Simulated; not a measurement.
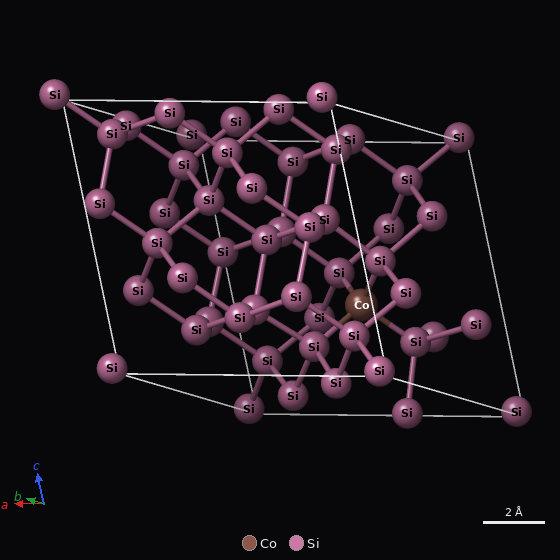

We look at a ball-and-stick model of the crystal from a general direction. The outline marks the supercell. The host is Si, in a cell of 36 sites, and the cell carries a charge of -1.

**Spot the defect.**

Cobalt on a silicon site (a substitutional impurity). It is bonded to four Si in a tetrahedral arrangement at about 2.2 Å.

The calculation used DFT PBE, scalar-relativistic, plane waves, PAW, with a cutoff energy of 420 eV, 2×2×2 k-mesh, Gaussian smearing of 0.02 eV, collinear spins.

**Does a spin moment come with the defect?**

No net moment in this solution.

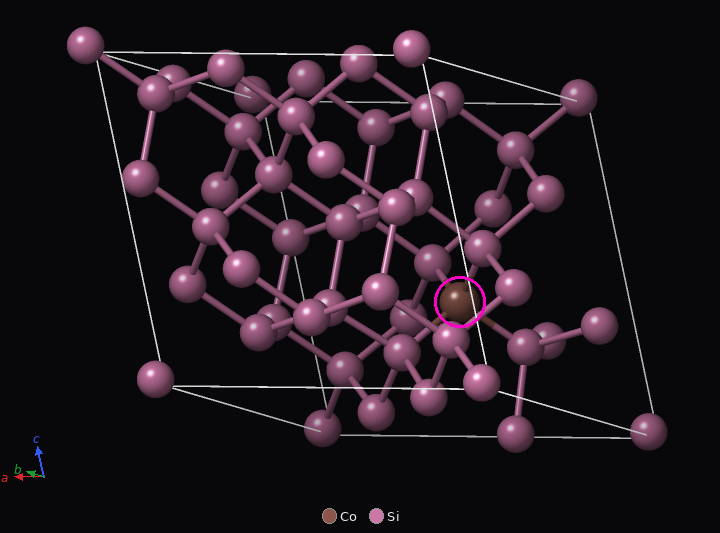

The same cell with a ring at the defect's site.

The atoms were relaxed in the host's cell with the program, DFT PBE, scalar-relativistic, plane waves, PAW.

Timing: the PBE relaxation behind this (36 atoms in its input) took 33 s of wall time on 4 threads of Intel Xeon 6975P-C (Granite Rapids), with a peak memory of 2.1 GiB. The machine was shared, and the program was a development build.
